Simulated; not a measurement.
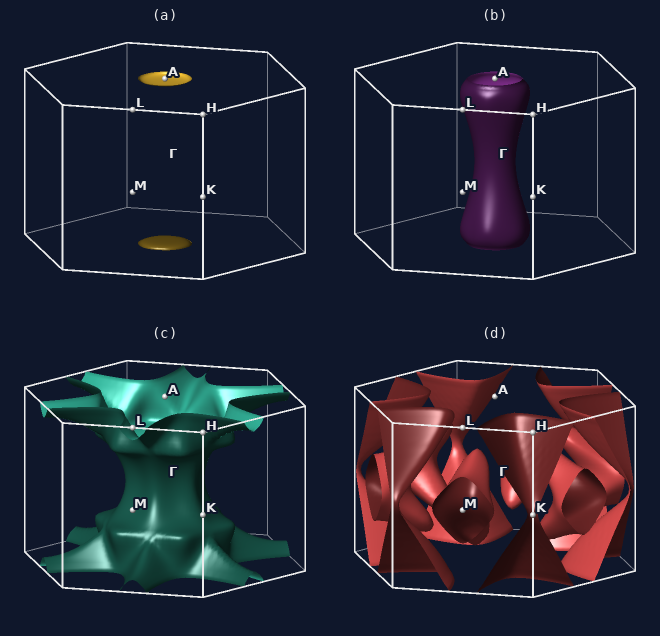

A computed Fermi surface in the first Brillouin zone. Each panel holds one band. The brighter face of a sheet looks towards empty states.

Which lattice has this zone with these labels?

Hexagonal.

What do the sheets look like?

Panel (a): one hole pocket centred at A (0.10 % of the zone).
Panel (b): one open hole tube parallel to Γ–A.
Panel (c): an open hole network that joins neighbouring zones in all directions (23 % of the zone).
Panel (d): three electron pockets centred at M (each 2.7 % of the zone) and two open electron tubes parallel to Γ–A.
A pocket cut by a face of the zone is counted once with the part on the opposite face.

The surface was computed for SnAu (P6_3/mmc); other compounds with the same structure and electron count can look alike.

These are results of DFT PBE, scalar-relativistic, plane waves, PAW; levels and slopes on a dense k mesh at the converged density, not measurements. No spin polarisation. Mesh 30×30×20, interpolated with the band slopes. Cell and positions as given, without relaxation (residual pressure 7 GPa).

Spin-orbit coupling is left out; with Sn and Au it can split, shift or remove sheets. Necks and pockets thinner than about two mesh steps aren't resolved, so separate pockets may in truth be joined.

The run behind this (4 atoms in its input) took 3 min of wall time on one thread of Arm Neoverse V1, with a peak memory of 1.6 GiB. Command: `dft run input.yaml --threads 1 --pin off --max-ram 3072MiB --backend cpu --events-out ev --progress --plain --runs-dir out`. The host was shared, and the program was a development build.
